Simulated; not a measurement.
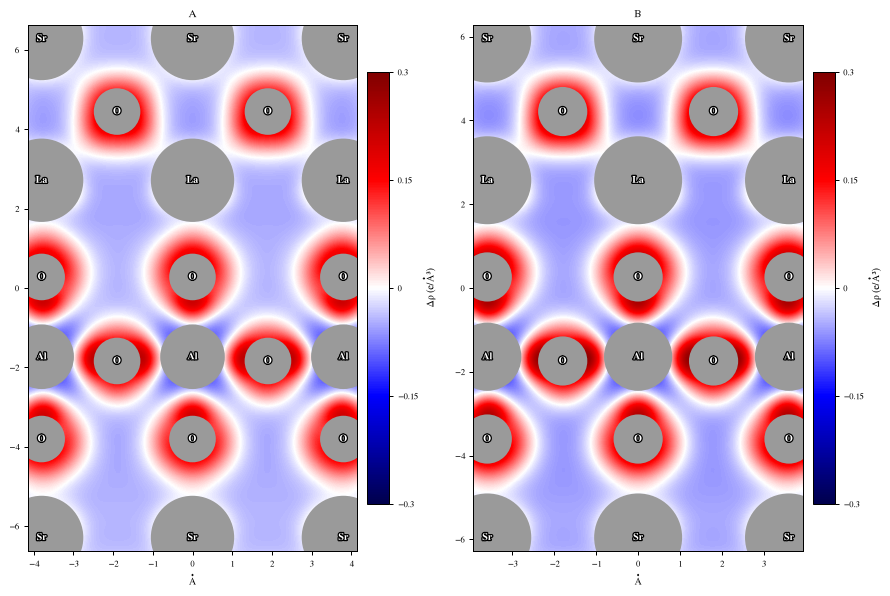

SrLaAlO4: deformation density on the (010) plane of the conventional cell at two volumes, with the same fractional coordinates and one colour scale. Grey discs cover the cores.

Space group I4mm. The cell comes from a database of computed structures, not from a measurement.

Theory: DFT PBE, scalar-relativistic, plane waves, PAW.

Which panel is the larger cell, by how much, and what changes?

A is the larger cell: B has 85 % of the volume of A.
- The pressure is −1 GPa in A and 34 GPa in B.
- Bader charges in A: Sr +1.54, La +2.03, Al +2.54 and O −1.56 to −1.47 e; in B: Sr +1.50, La +1.99, Al +2.55 and O −1.55 to −1.45 e.
- The rearranged charge is 0.27 e an atom in A and 0.26 e in B.
- The scaled cell isn't relaxed: forces reach 0.7 eV/Å.

Run times: 54 s (base cell) and 56 s (scaled cell), on 2 threads of Arm Neoverse N1, on a shared host.
